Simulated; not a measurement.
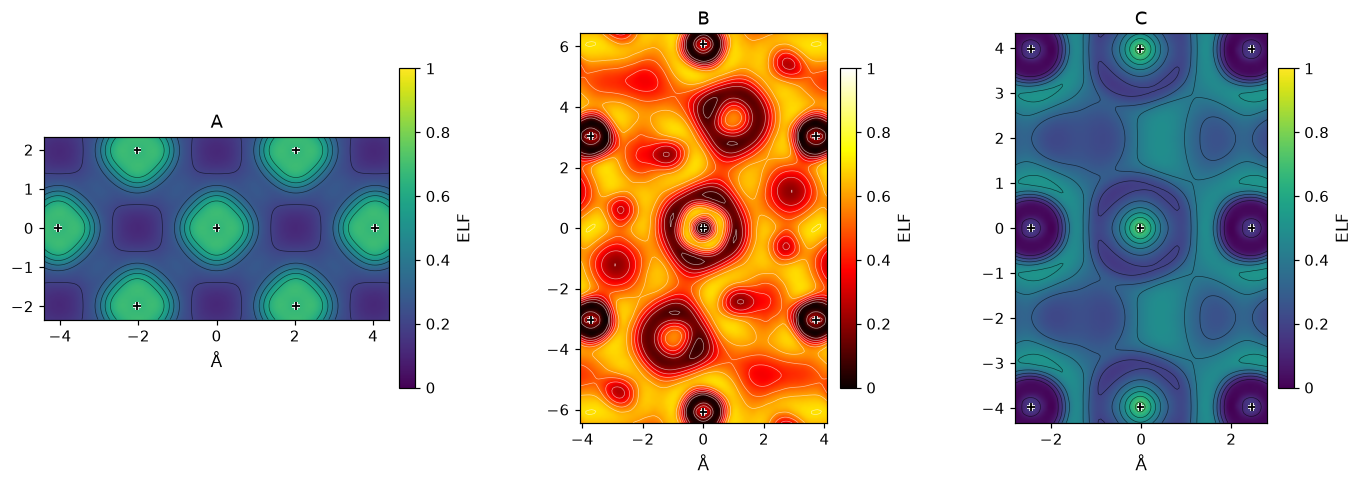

The ELF of 3 systems, each on a plane through atoms (crosses mark nuclei in the plane).

These are results of DFT PBE, scalar-relativistic, plane waves, PAW, not measurements.

System 1: AlNi2, the (11̄0) plane of the conventional cell. Space group P-3m1; a cell that goes back to a database of computed crystals (as listed there, or changed since), not necessarily the ambient phase; computed pressure about 7 GPa in this cell; computed without spin polarisation.

```xyz
6
Lattice="3.9740 0.0000 0.0000 -1.9870 3.4416 0.0000 0.0000 0.0000 4.9043" Properties=species:S:1:pos:R:3 pbc="T T T"
Al    0.0000    2.2944    0.9312
Al    1.9870    1.1472    3.9731
Ni    0.0000    2.2944    3.3600
Ni    1.9870    1.1472    1.5443
Ni    0.0000    0.0000    2.4521
Ni    0.0000    0.0000    0.0000
```

System 2: Pt, the (010) plane of the calculation cell. Space group Immm; a structure from a database of computed crystals, not necessarily the ambient phase; changed on purpose from its base cell (band edges of the strained film's bulk); computed pressure about −4 GPa in this cell.

```
Pt
1.0
     4.05297    0.00000    0.00198
     0.00000    5.73176    0.00190
    -2.02582    1.43339    1.37435
Pt
2
Direct
  0.00000 0.50000 0.00000
  0.00000 0.00000 0.00000
```

System 3: TiAl3, the (011) plane of the calculation cell. Space group I4/mmm; a cell that goes back to a database of computed crystals (as listed there, or changed since), not necessarily the ambient phase; computed without spin polarisation.

```cif
data_structure
_symmetry_space_group_name_H-M 'P 1'
_symmetry_Int_Tables_number 1
_cell_length_a 7.4535
_cell_length_b 7.4535
_cell_length_c 7.4535
_cell_angle_alpha 109.318
_cell_angle_beta 109.548
_cell_angle_gamma 109.548
_cell_volume 318.76
loop_
_atom_site_label
_atom_site_type_symbol
_atom_site_fract_x
_atom_site_fract_y
_atom_site_fract_z
_atom_site_occupancy
Ti1 Ti 0.40000 0.80000 0.60000 1
Ti2 Ti 0.60000 0.20000 0.40000 1
Ti3 Ti 0.00000 0.00000 0.00000 1
Ti4 Ti 0.80000 0.60000 0.20000 1
Ti5 Ti 0.20000 0.40000 0.80000 1
Al1 Al 0.00000 0.50000 0.50000 1
Al2 Al 0.20000 0.90000 0.30000 1
Al3 Al 0.60000 0.70000 0.90000 1
Al4 Al 0.40000 0.30000 0.10000 1
Al5 Al 0.80000 0.10000 0.70000 1
Al6 Al 0.10000 0.45000 0.15000 1
Al7 Al 0.30000 0.85000 0.95000 1
Al8 Al 0.70000 0.65000 0.55000 1
Al9 Al 0.50000 0.25000 0.75000 1
Al10 Al 0.90000 0.05000 0.35000 1
Al11 Al 0.30000 0.35000 0.45000 1
Al12 Al 0.50000 0.75000 0.25000 1
Al13 Al 0.90000 0.55000 0.85000 1
Al14 Al 0.70000 0.15000 0.05000 1
Al15 Al 0.10000 0.95000 0.65000 1
```

**Match each panel to its system.**

Panel A is system 2, Pt: the plane holds Pt. Pt–Pt (2.84 Å): the ELF is about 0.30 at the midpoint; no localised pair shows between them. Panel B is system 3, TiAl3: the plane holds Ti and Al. Panel C is system 1, AlNi2: the plane holds Al and Ni. Al–Ni (2.43 Å): the ELF is about 0.35 at the midpoint.

Cost: 3 timed runs behind this (PBE single point; inputs of 2 to 20 atoms) needed 7.3 to 71 s of wall time each, on 1 to 4 threads of Intel Xeon at 2.5 GHz (Skylake/Cascade Lake) or Intel Xeon at 2.7 GHz. Launch command of the longest: `dft run input.yaml --threads 1 --pin off --max-ram 2560MiB --backend cpu --events-out ev --progress --plain --runs-dir out`. The hosts were shared, and the program was a development build.
